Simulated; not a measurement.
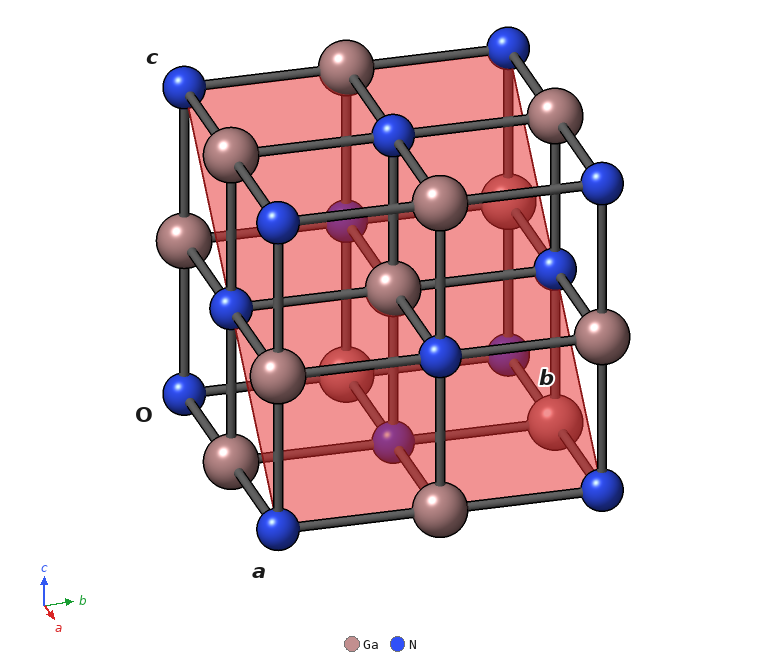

Crystal: GaN, coordinates from a relaxation with the program, DFT, HSE06, plane waves, PAW. Every member of one family of equally spaced planes, hx + ky + lz = a whole number, that cuts the unit cell is shaded (one member passes through the origin O, touching the cell only at an edge or corner). Geometry calculated from the standardised cell; symmetry tolerance 0.002 Å.

a = 4.209 Å, b = 4.209 Å, c = 4.209 Å, α = 90.00°, β = 90.00°, γ = 90.00°.

What are the Miller indices?

(1 0 1); the opposite sign names the same planes. The member next to the origin meets the axes a at 1, b never, c at 1.

What is the spacing?

d = 2.976 Å.

Which atoms of the cell lie in these planes (within 0.03 Å)?

2 of the 4 N, 2 of the 4 Ga.

Time and hardware: the HSE06 relaxation behind this (2 atoms in its input) took 31 s (wall time) on 2 threads of Arm Neoverse V1. The host was shared, so the time is rough. The program was a development build.
